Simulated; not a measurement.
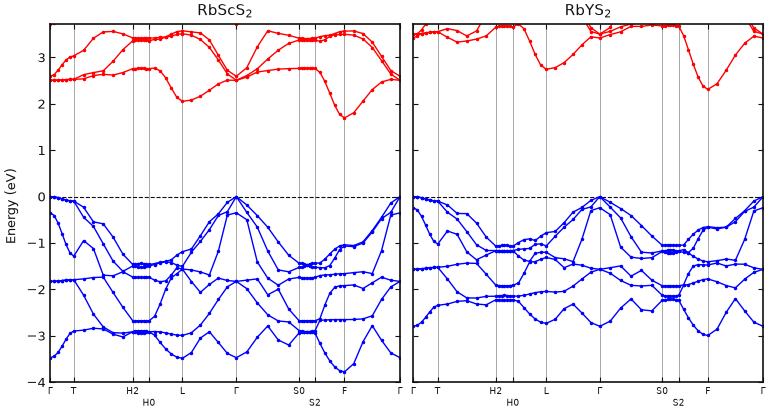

Band structures of two compounds with space group R-3m and 4 atoms in the cell that differ in one element, each in its own cell. Zero is the valence-band top, or the Fermi level for a metal. Level of theory: DFT with PBE, PAW plane waves, no spin polarisation.

Q: What does putting Y in place of Sc do to the gap?

A: Gaps along the path: RbScS₂ 1.70 eV (indirect), at 23.2 Å³ per atom; RbYS₂ 2.31 eV (indirect), at 27.2 Å³ per atom. Going from Sc to the heavier Y widens the gap by 0.61 eV.

RbYS₂: the structure was built from a prototype or by substitution, so it need not be a known phase.

Time and hardware: of two timed runs behind this (inputs of 4 atoms), the shorter took 26 s of wall time and the longer 37 s, on one thread (processor not recorded). The program was a development build.
